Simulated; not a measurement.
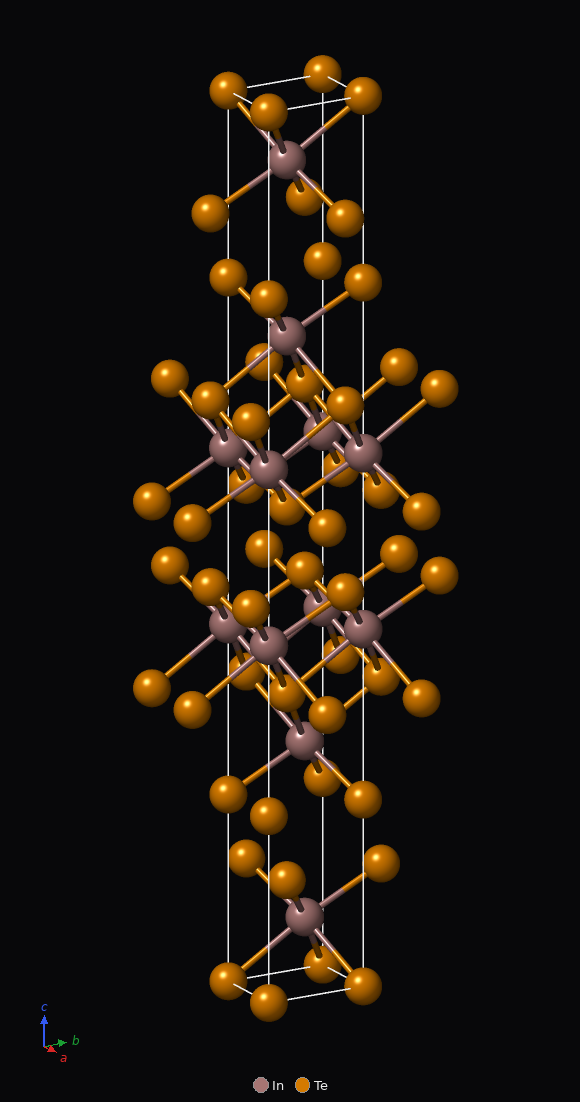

The crystal in a ball-and-stick representation, seen slightly off an axis. The frame is the conventional unit cell; atoms at its boundary are shown with their periodic copies. A few atoms beyond the faces are included.

A stick is drawn for In–Te up to 3.62 Å (cut-off distances).

The composition is In$_{2}$Te$_{3}$.

### How many neighbours does In have, and of what kind?

Each In has six Te in a distorted octahedral arrangement.

### In how many dimensions do the bonds extend?

The contacts within bonding distance build In2Te3 layers parallel to (001).

The model was built from a structure listed in the Materials Project. It was relaxed at fixed volume with DFT PBE, scalar-relativistic, plane waves, PAW.

At this level of theory the cell isn't at rest (compressed, at 6 GPa), so its distances can differ from those at equilibrium, the more so the softer the solid.

Run time: the PBE fixed-volume relaxation behind this (5 atoms in its input) took 70 s of wall time on one thread of AMD EPYC 9R45 (Zen 5). The host was shared, and the program was a development build.
